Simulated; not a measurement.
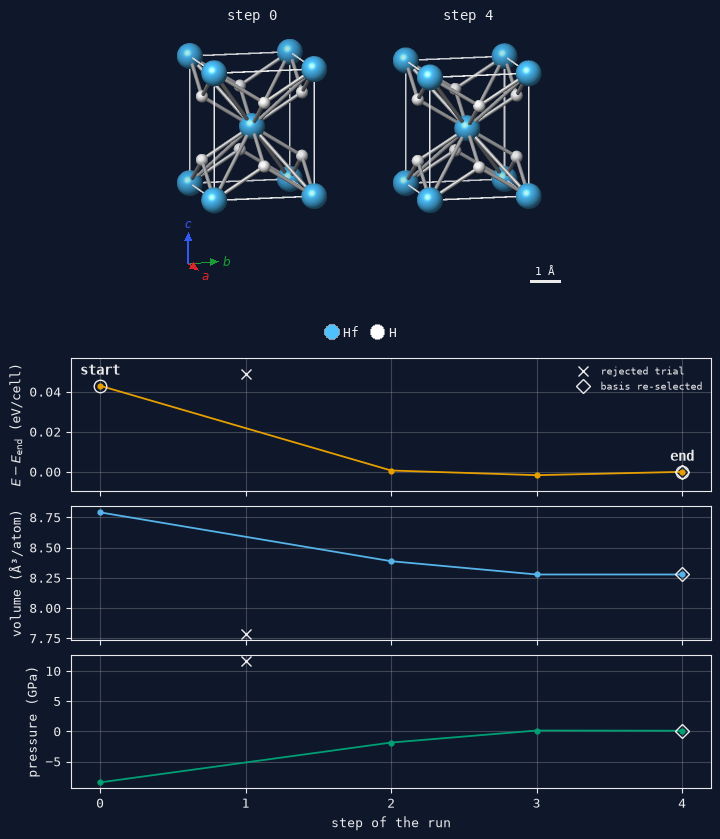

First and last geometry of a relaxation of a crystal of HfH₂ (set up in I4/mmm) (coarse preliminary run), with the history of the run. Style: ball-and-stick. Shown: the conventional cell (2 times the calculation's cell), slightly off an axis. Lengths and directions refer to the drawn axes.

These are results of an electronic-structure code, DFT LDA, scalar-relativistic, plane waves, PAW, not measurements. (plane-wave cutoff 420 eV; k-point mesh 8 × 8 × 8; occupations gaussian; smearing width 0.1 eV; no spin polarisation; cell and atoms relaxed; force threshold 0.05 eV/Å; at most 80 steps)

Question: Read the history and describe the run.

Answer: It converged. No atom moves by more than 0.005 Å relative to the cell. The volume changes by −5.8 %, with a = b 3.478 → 3.435 Å (−1.2 %), c 4.361 → 4.211 Å (−3.5 %). Among the contacts that change: Hf–Hf 3.287 → 3.214 Å, Hf–Hf 3.478 → 3.435 Å, H–Hf 2.053 → 2.014 Å. The space group stays I4/mmm (No. 139). After 2 accepted moves (4 points after the start) the energy has fallen by 43.0 meV per cell of the calculation. All forces vanish by symmetry, so only the cell relaxes. Pressure: −8.44 GPa at the start and 0.12 GPa at the end. The line search rejected the trial step at point 1 of the run, counted from 0. The SCF was repeated once at an unchanged geometry on a basis and grid sized afresh for the cell, which shifted the energy by 1.7 meV per cell of the calculation at most. Cost: 9.6 s on 1 thread of Arm Neoverse V1 (shared host), peak memory 0.31 GiB.
